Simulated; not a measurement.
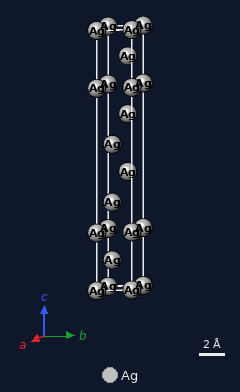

Solid Ag (set up in R-3m), before the relaxation. Style: spheres-only. Shown: the conventional cell (3 times the calculation's cell), slightly off an axis. Lengths and directions refer to the drawn axes.

These are results of an electronic-structure code, DFT PBEsol, scalar-relativistic, plane waves, PAW, not measurements.

The input:
```yaml
crystal:
  lattice:
    - [1.4730471633, 0.8504641762, 7.20465]
    - [-1.4730471633, 0.8504641762, 7.20465]
    - [0.0, -1.7009283525, 7.20465]
  atoms:
    - { symbol: Ag, position: [0.0, 0.0, 0.0] }
    - { symbol: Ag, position: [0.777719, 0.777719, 0.777719] }
    - { symbol: Ag, position: [0.222281, 0.222281, 0.222281] }
basis:
  ecutwfc: 420
kpoints:
  mp_grid: { grid: [18, 18, 18] }
hamiltonian:
  xc: pbesol
scf:
  occupations: { method: gaussian, width: 0.1 }
output:
  forces: true
  stress: true
  eigenvalues: true
relax:
  adjacent_minimum: "off"
  f_tol: 0.005
  max_steps: 80
  cell: { stress_tol: 0.05 }
```

Run as
```bash
dft run input.yaml --threads 2 --pin off --max-ram 5120MiB --backend cpu --events-out ev --progress --plain --runs-dir out
```

> Where does the relaxation end?

Over 3 accepted moves (4 points after the start) the energy falls by 35.0 meV per atom. Largest force component: 0.004 eV/Å at the start, 0.00069 eV/Å at the end. The pressure goes from −7.46 to 0.00 GPa. At 1 point the geometry stayed and the basis and grid were re-selected for the new cell (energy shift of 0.4 meV per atom at most each time). No atom moves by more than 0.005 Å relative to the cell. The drawn cell changes as follows: a = b 2.946 → 2.869 Å (−2.6 %), c 21.614 → 21.059 Å (−2.6 %); the volume changes by −7.6 %. Some distances before and after: Ag1–Ag1 2.946 → 2.869 Å, Ag1–Ag2 2.942 → 2.865 Å. The space group stays R-3m (No. 166).

History of the run:

| step | E − E(0), meV/atom | largest force component, eV/Å | pressure, GPa | volume, Å³/atom | note |
| --- | --- | --- | --- | --- | --- |
| 0 | 0.00 | 0.0040 | -7.46 | 18.052 |  |
| 1 | -3.29 | 0.0097 | 10.01 | 15.554 |  |
| 2 | -34.34 | 0.0004 | -1.48 | 16.893 |  |
| 3 | -35.42 | 0.0007 | -0.01 | 16.677 |  |
| 4 | -34.99 | 0.0007 | 0.00 | 16.677 | same geometry, new basis |

The end point in the same view:

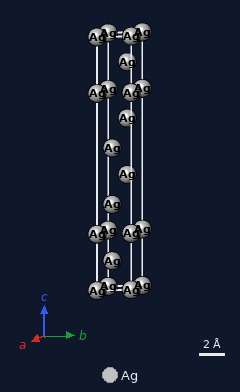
